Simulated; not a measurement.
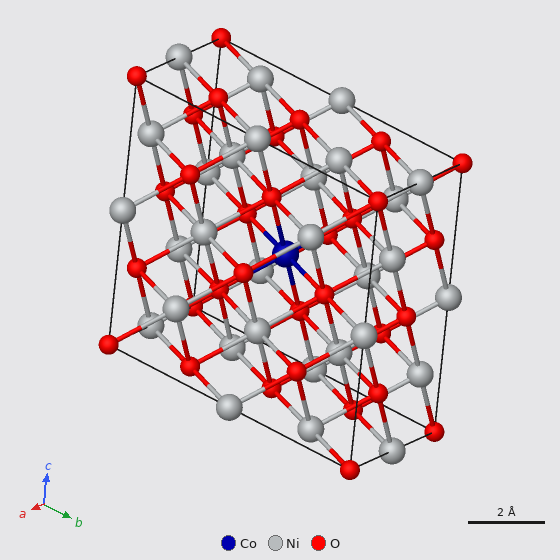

Shown here is a ball-and-stick view of the crystal, taken slightly off an axis. The lines enclose the supercell; boundary atoms appear with their images. The host is NiO, in a cell of 32 sites, and the cell is neutral.

Identify the point defect.

Answer. Cobalt on a nickel site (a substitutional impurity). It is bonded to six O in an octahedral arrangement at about 2.1 Å.

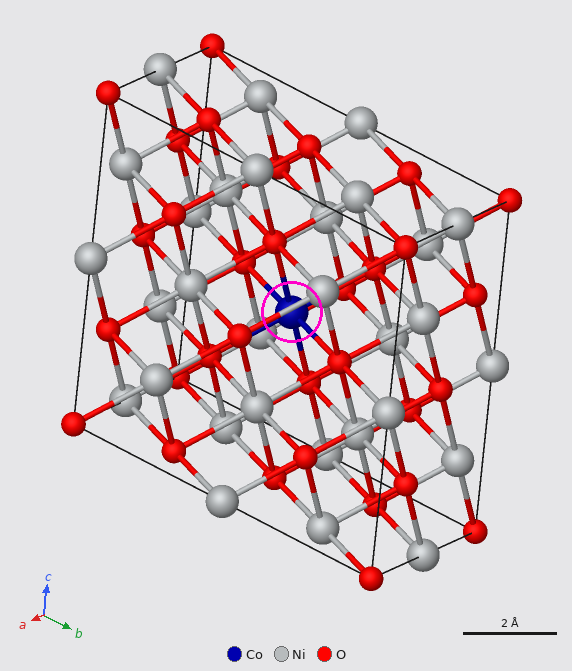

The same cell with a ring at the defect's site.

The atoms were relaxed in the host's cell with DFT PBE, scalar-relativistic, plane waves, PAW.

Timing: the PBE relaxation behind this (32 atoms in its input) took 5.5 min of wall time on 4 threads of Arm Neoverse V1, with a peak memory of 2.8 GiB. The machine was shared, so the time is rough. The program was a development build.
